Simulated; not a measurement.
**GeSi$_{6}$: geometry relaxation (part 1 of 3)**

System: GeSi$_{6}$ (slab, 7 atoms in the cell).
Method: DFT PBEsol, scalar-relativistic, plane waves, PAW, spin-polarised.

The structure derives from a Materials Project entry. The input holds or restrains some coordinates. It belongs to a series of runs on one base structure; here: Ge put at a top Si site.

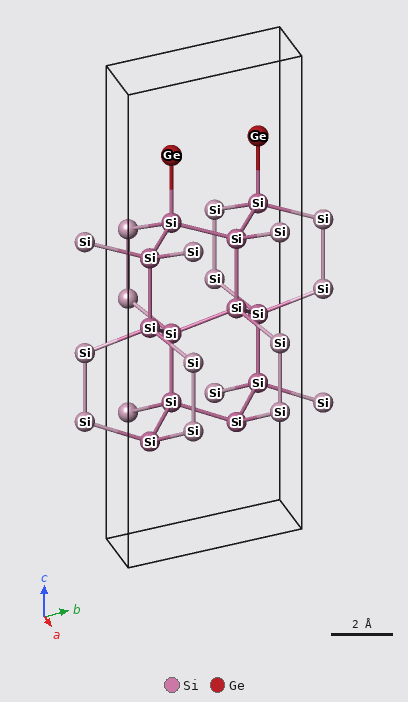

The structure as given in the input (ball-and-stick view of the 1 × 2 repeat of the cell, with the vacuum cut short, seen slightly off an axis; neighbours outside the cell are drawn fainter). An atom can appear more than once, as a periodic image. Near neighbours in the periodic cell (some may lie outside the picture): Si has 3 Si at 2.35 Å; Si has 4 Si at 2.31 to 2.39 Å; Si has 1 Ge at 2.32 Å and 3 Si at 2.31 Å; Ge has 1 Si at 2.32 Å.

Input:
```yaml
crystal:
  lattice:
    - [3.8248883482, 0.0, 0.0]
    - [-1.9124441741, 3.3124504762, 0.0]
    - [0.0, 0.0, 26.1211317575]
  atoms:
    - { symbol: Si, position: [0.6666666667, 0.3333333333, 0.3254070336] }
    - { symbol: Si, position: [0.3333333333, 0.6666666667, 0.3559122529] }
    - { symbol: Si, position: [0.3333333333, 0.6666666667, 0.4464642099] }
    - { symbol: Si, position: [0.6666666667, 0.3333333333, 0.4756407793] }
    - { symbol: Si, position: [0.6666666667, 0.3333333333, 0.5672640865] }
    - { symbol: Si, position: [0.3333333333, 0.6666666667, 0.5929366587] }
    - { symbol: Ge, position: [0.3333333333, 0.6666666667, 0.6817536373], spin: 2.0 }
basis:
  ecutwfc: 420
kpoints:
  mp_grid: { grid: [9, 9, 1] }
hamiltonian:
  xc: pbesol
scf:
  occupations: { method: gaussian, width: 0.05 }
output:
  forces: true
  eigenvalues: true
  populations: true
  write_density: true
  write_potential: true
  elf: true
  volumetric_format: npy
magnetization:
  spin_polarized: true
relax:
  adjacent_minimum: "off"
  f_tol: 0.03
  max_steps: 70
  constraints: [{ sites: [0, 1, 2] }]
efield:
  axis: 3
  dipole_correction: true
  ramp_width: 0.04
```

Launched with:
```bash
dft run input.yaml --threads 1 --pin off --max-ram 2560MiB --backend cpu --events-out ev --progress --plain --runs-dir out
```

Output:
```
Engine: dft, x86_64-unknown-linux-gnu
Pseudopotentials: kind: paw
Pseudopotential: Si, paw, valence charge 4, recommended cutoff 420 eV (normal), Si.paw
Pseudopotential: Ge, paw, valence charge 14, recommended cutoff 420 eV (normal), Ge.paw
Functional definition: PBEsol
  exchange = pbesol_x
  correlation = pbesol_c
Crystal: 7 atoms, lattice volume = 330.948 Å³
Basis set: ecut = 420 eV, 6459 PW (Γ), exchange–correlation on 54×54×360 points (8 copies of the dense FFT grid, shifted against one another)
Bands: 27, of which v1, the nominal top of the filled ones, is band 19 counted from 1 (18 counted from 0)
Symmetry: 6 space group operations
k-points: 12 of 81 (time reversal used)
Non-local potential: Si, projectors of the file, l = 0: 2, l = 1: 2, l = 2: 2
Non-local potential: Ge, projectors of the file, l = 0: 2, l = 1: 2, l = 2: 3, l = 3: 1
PAW form: soft (Blöchl's): semilocal exchange-correlation on the pseudo side does not see the compensation charge
PAW frozen core: Si, regenerated for the run's functional, and the local potential with it (the file was generated under x = pbe(κ = 0.804, μ = 0.2195149727645171), c = pbe(β = 0.06672455060314922))
PAW frozen core: Ge, regenerated for the run's functional, and the local potential with it (the file was generated under x = pbe(κ = 0.804, μ = 0.2195149727645171), c = pbe(β = 0.06672455060314922))
PAW one-centre angular grid: Si, 110 points (default); XC on 64 Gauss nodes
PAW one-centre angular grid: Ge, 590 points (default); XC on 64 Gauss nodes
Initial density: superposition of atomic densities (neutral atoms: chi_scale 0, normalization atom)
Starting moments: Σ|m| = 2 μB on 1 of 7 sites
Initial wavefunctions: pseudopotential atomic-orbital guess
Functional: x = pbesol(κ = 0.804, μ = 0.12345679012345678), c = pbesol(β = 0.046)
SCF iter   1: F=—  HF=-7979.618252 eV  |F-HF|=—  |Δ(HF+E_count)|=         —  Δρ=5.33e-2 (↑5.33e-2 ↓5.17e-2)  dr2=9.69e0  dr2_m=7.74e0  M=0.354 μB ∫|m|=0.370 μB  β_m=0.30  ethr=3.10e-3  p=-0.000 e·Å  D=-7.54e-6 V/Å  ΔV_dip=0.00 eV  dr2_dipole=3.07e0  V_vac-E_F(+/−)=6.25/6.25 eV  ⟨swp⟩=10.3  Hψ=4140  notcnv=0  defer=1
efield: sawtooth ramp at fractional position 0.9836 (placed from the atoms, in the widest stretch of the axis that holds none; the zero of the levels goes with the place), width 0.0400; the density the first Hamiltonian is built on has a dipole p = -0.000 e·Å; the dipole correction subtracts the counter field D = -7.54e-6 V/Å, which shifts the + side's vacuum level by +0.00 eV against the − side's; the planar-averaged density in the ramp window peaks in size at 6.8e-6 e/Å³
preconditioner: auto → LDOS  [metal: Δε(μ)=0.010 eV  Ē_g=7.677 eV  σ=0.050 eV  W_gap=0.11  n_scr=20 (ndim 8)  ℏωp=10.8 eV  f_vac=0.482  D(μ)=6.40/eV (n_scr^D=14)]
spin=Collinear: LDOS preconditioning applied to the charge; magnetization (m = ρ↑ − ρ↓) channel mixes plain (no charge-response kernel on spin).
SCF iter   2: F=—  HF=-7979.463342 eV  |F-HF|=—  |Δ(HF+E_count)|=   1.55e-1  Δρ=3.75e-2 (↑3.75e-2 ↓3.65e-2)  dr2=4.86e0  dr2_m=3.84e0  M=0.377 μB ∫|m|=0.388 μB  β_m=0.30  ethr=3.10e-3  p=0.005 e·Å  D=2.65e-3 V/Å  ΔV_dip=-0.07 eV  dr2_dipole=1.02e0  V_vac-E_F(+/−)=6.02/6.09 eV  ⟨swp⟩=1.0  Hψ=840  notcnv=0  defer=2  κ⁻¹=1.0e0(r=1)
SCF iter   3: F=—  HF=-7979.171665 eV  |F-HF|=—  |Δ(HF+E_count)|=   2.92e-1  Δρ=2.54e-2 (↑2.54e-2 ↓2.54e-2)  dr2=1.27e0  dr2_m=1.92e0  M=0.438 μB ∫|m|=0.445 μB  β_m=0.30  ethr=3.10e-3  p=0.012 e·Å  D=6.77e-3 V/Å  ΔV_dip=-0.18 eV  dr2_dipole=2.79e-3  V_vac-E_F(+/−)=5.56/5.74 eV  ⟨swp⟩=3.3  Hψ=1084  notcnv=0  defer=2  κ⁻¹=3.9e-3(r=2)
SCF iter   4: F=—  HF=-7979.166409 eV  |F-HF|=—  |Δ(HF+E_count)|=   5.26e-3  Δρ=1.80e-2 (↑1.80e-2 ↓1.78e-2)  dr2=4.66e-1  dr2_m=9.58e-1  M=0.541 μB ∫|m|=0.545 μB  β_m=0.30  ethr=3.10e-3  p=0.008 e·Å  D=4.43e-3 V/Å  ΔV_dip=-0.12 eV  dr2_dipole=1.27e-1  V_vac-E_F(+/−)=5.22/5.33 eV  ⟨swp⟩=1.8  Hψ=869  notcnv=0  defer=49  κ⁻¹=1.3e-3(r=3)
SCF iter   5: F=—  HF=-7979.199011 eV  |F-HF|=—  |Δ(HF+E_count)|=   3.26e-2  Δρ=1.27e-2 (↑1.27e-2 ↓1.27e-2)  dr2=1.92e-1  dr2_m=4.81e-1  M=0.664 μB ∫|m|=0.666 μB  β_m=0.30  ethr=1.23e-3  p=-0.004 e·Å  D=-2.37e-3 V/Å  ΔV_dip=0.06 eV  dr2_dipole=7.98e-2  V_vac-E_F(+/−)=5.16/5.10 eV  ⟨swp⟩=2.0  Hψ=695  notcnv=0  defer=58  κ⁻¹=4.5e-4(r=4)
SCF iter   6: F=—  HF=-7979.221500 eV  |F-HF|=—  |Δ(HF+E_count)|=   2.25e-2  Δρ=9.26e-3 (↑8.98e-3 ↓9.26e-3)  dr2=7.95e-2  dr2_m=2.45e-1  M=0.781 μB ∫|m|=0.782 μB  β_m=0.30  ethr=5.06e-4  p=-0.027 e·Å  D=-1.46e-2 V/Å  ΔV_dip=0.38 eV  dr2_dipole=3.01e-2  V_vac-E_F(+/−)=5.27/4.89 eV  ⟨swp⟩=1.9  Hψ=668  notcnv=0  defer=58  κ⁻¹=1.0e-4(r=5)
SCF iter   7: F=—  HF=-7979.245383 eV  |F-HF|=—  |Δ(HF+E_count)|=   2.39e-2  Δρ=6.54e-3 (↑6.43e-3 ↓6.54e-3)  dr2=8.58e-2  dr2_m=1.26e-1  M=0.827 μB ∫|m|=0.830 μB  β_m=0.30  ethr=2.09e-4  p=-0.038 e·Å  D=-2.05e-2 V/Å  ΔV_dip=0.54 eV  dr2_dipole=5.41e-2  V_vac-E_F(+/−)=5.30/4.76 eV  ⟨swp⟩=2.3  Hψ=796  notcnv=0  defer=58  κ⁻¹=4.9e-5(r=6)
SCF iter   8: F=—  HF=-7979.264178 eV  |F-HF|=—  |Δ(HF+E_count)|=   1.88e-2  Δρ=4.68e-3 (↑4.64e-3 ↓4.68e-3)  dr2=3.25e-2  dr2_m=6.50e-2  M=0.870 μB ∫|m|=0.874 μB  β_m=1.20  ethr=2.09e-4  p=-0.042 e·Å  D=-2.31e-2 V/Å  ΔV_dip=0.60 eV  dr2_dipole=1.67e-2  V_vac-E_F(+/−)=5.36/4.76 eV  ⟨swp⟩=1.4  Hψ=684  notcnv=0  defer=58
Mixer restart at iter 8: flushing history
spin-set hold released at iteration 8 (site moments contracting): the magnetisation degrees of freedom join the quasi-Newton model from the next iteration; the mixer history was flushed
SCF iter   9: F=—  HF=-7979.274511 eV  |F-HF|=—  |Δ(HF+E_count)|=   1.03e-2  Δρ=1.25e-3 (↑8.87e-4 ↓1.25e-3)  dr2=4.03e-2  dr2_m=2.82e-3  M=0.903 μB ∫|m|=0.916 μB  β_m=0.31  ethr=8.56e-5  p=-0.043 e·Å  D=-2.34e-2 V/Å  ΔV_dip=0.61 eV  dr2_dipole=2.21e-2  V_vac-E_F(+/−)=5.37/4.76 eV  ⟨swp⟩=2.6  Hψ=1112  notcnv=0  defer=55
density mixer auto → msr1: a metal under ldos (density of states about μ 0.72 of a free-electron gas's, 20 screened modes)
SCF iter  10: F=—  HF=-7979.288171 eV  |F-HF|=—  |Δ(HF+E_count)|=   1.37e-2  Δρ=8.62e-4 (↑5.78e-4 ↓8.62e-4)  dr2=2.13e-2  dr2_m=1.27e-3  M=0.908 μB ∫|m|=0.923 μB  β_m=0.65  ethr=8.56e-5  p=-0.044 e·Å  D=-2.39e-2 V/Å  ΔV_dip=0.62 eV  dr2_dipole=1.13e-2  V_vac-E_F(+/−)=5.37/4.75 eV  ⟨swp⟩=1.0  Hψ=653  notcnv=0  defer=55
SCF iter  11: F=—  HF=-7979.301477 eV  |F-HF|=—  |Δ(HF+E_count)|=   1.33e-2  Δρ=1.36e-4 (↑1.36e-4 ↓1.27e-4)  dr2=5.30e-4  dr2_m=4.16e-5  M=0.924 μB ∫|m|=0.942 μB  β_m=0.74  ethr=5.61e-5  p=-0.045 e·Å  D=-2.47e-2 V/Å  ΔV_dip=0.64 eV  dr2_dipole=6.40e-5  V_vac-E_F(+/−)=5.37/4.73 eV  ⟨swp⟩=1.9  Hψ=651  notcnv=0  defer=56
SCF iter  12: F=—  HF=-7979.301613 eV  |F-HF|=—  |Δ(HF+E_count)|=   1.37e-4  Δρ=8.66e-5 (↑8.66e-5 ↓7.48e-5)  dr2=2.72e-4  dr2_m=1.50e-5  M=0.921 μB ∫|m|=0.941 μB  β_m=0.87  ethr=1.39e-6  p=-0.045 e·Å  D=-2.46e-2 V/Å  ΔV_dip=0.64 eV  dr2_dipole=4.83e-5  V_vac-E_F(+/−)=5.37/4.73 eV  ⟨swp⟩=2.2  Hψ=970  notcnv=0  defer=56
SCF iter  13: F=—  HF=-7979.301682 eV  |F-HF|=—  |Δ(HF+E_count)|=   6.84e-5  Δρ=4.44e-5 (↑4.44e-5 ↓3.87e-5)  dr2=6.58e-5  dr2_m=1.29e-6  M=0.914 μB ∫|m|=0.935 μB  β_m=0.71  ethr=7.15e-7  p=-0.045 e·Å  D=-2.45e-2 V/Å  ΔV_dip=0.64 eV  dr2_dipole=1.87e-5  V_vac-E_F(+/−)=5.37/4.73 eV  ⟨swp⟩=2.2  Hψ=1042  notcnv=0  defer=56
SCF iter  14: F=—  HF=-7979.301668 eV  |F-HF|=—  |Δ(HF+E_count)|=   1.33e-5  Δρ=2.53e-5 (↑2.53e-5 ↓2.34e-5)  dr2=2.00e-6  dr2_m=1.61e-6  M=0.910 μB ∫|m|=0.931 μB  β_m=0.82  ethr=5.92e-8  p=-0.045 e·Å  D=-2.45e-2 V/Å  ΔV_dip=0.64 eV  dr2_dipole=1.62e-8  V_vac-E_F(+/−)=5.37/4.73 eV  ⟨swp⟩=21.3  Hψ=6789  notcnv=0
SCF iter  15: F=—  HF=-7979.301675 eV  |F-HF|=—  |Δ(HF+E_count)|=   6.98e-6  Δρ=1.48e-5 (↑1.48e-5 ↓1.41e-5)  dr2=6.10e-7  dr2_m=6.10e-7  M=0.906 μB ∫|m|=0.927 μB  β_m=0.91  ethr=5.26e-9  p=-0.045 e·Å  D=-2.46e-2 V/Å  ΔV_dip=0.64 eV  dr2_dipole=1.86e-7  V_vac-E_F(+/−)=5.37/4.73 eV  ⟨swp⟩=13.0  Hψ=5385  notcnv=0
SCF iter  16: F=—  HF=-7979.301679 eV  |F-HF|=—  |Δ(HF+E_count)|=   4.08e-6  Δρ=1.06e-5 (↑9.52e-6 ↓1.06e-5)  dr2=8.27e-7  dr2_m=2.92e-7  M=0.902 μB ∫|m|=0.923 μB  β_m=0.96  ethr=1.60e-9  p=-0.045 e·Å  D=-2.46e-2 V/Å  ΔV_dip=0.64 eV  dr2_dipole=5.02e-7  V_vac-E_F(+/−)=5.37/4.73 eV  ⟨swp⟩=12.5  Hψ=5233  notcnv=0
SCF iter  17: F=—  HF=-7979.301682 eV  |F-HF|=—  |Δ(HF+E_count)|=   3.11e-6  Δρ=5.89e-6 (↑5.20e-6 ↓5.89e-6)  dr2=2.13e-7  dr2_m=8.16e-8  M=0.898 μB ∫|m|=0.919 μB  β_m=0.95  ethr=1.60e-9  p=-0.045 e·Å  D=-2.46e-2 V/Å  ΔV_dip=0.64 eV  dr2_dipole=9.15e-9  V_vac-E_F(+/−)=5.37/4.73 eV  ⟨swp⟩=13.0  Hψ=5399  notcnv=0
SCF iter  18: F=-7979.301683 eV  HF=-7979.301683 eV  |F-HF|=7.59e-8  |Δ(HF+E_count)|=   8.08e-7  Δρ=3.47e-6 (↑3.24e-6 ↓3.47e-6)  dr2=2.40e-8  dr2_m=3.22e-8  M=0.895 μB ∫|m|=0.917 μB  ethr=5.60e-10  p=-0.045 e·Å  D=-2.46e-2 V/Å  ΔV_dip=0.64 eV  dr2_dipole=2.91e-9  V_vac-E_F(+/−)=5.37/4.73 eV  ⟨swp⟩=11.2  Hψ=4896  notcnv=0
SCF 1 converged in 18 iterations: F = -7979.301683 eV  dr2 = 2.40e-8
  greatest PAW one-centre occupation: 0.998 electrons in one spin orbital (limit 2), on the Ge atom at site 6 (counted from 0), in its partial waves of l = 2
relax step   1: F+E_penalty+E_count = -7979.30168328 eV  Δ(F+E_penalty+E_count) = +0.000e0 eV  max|allowed force component| = 1.130e0 eV/Å  Δτ_max = 0.0000 Å  (18 SCF iters, dr2 threshold 2.25e-5 eV, accepted)
Initial density: handed on by an earlier stage of this run
Starting moments: Σ|m| = 2 μB on 1 of 7 sites; this step starts from the density that it was given
Initial wavefunctions: those handed on with the density
iter 1 solved again at ethr=1.74e-4 eV; its pass at ethr=3.10e-3 eV (dr2=6.60e-2 eV) is discarded
```

Time and hardware: the PBEsol relaxation behind this (7 atoms in its input) took 67 s of wall time on one thread of AMD EPYC 9R45 (Zen 5), with a peak memory of 0.67 GiB. The host was shared with other jobs. The program was a development build.
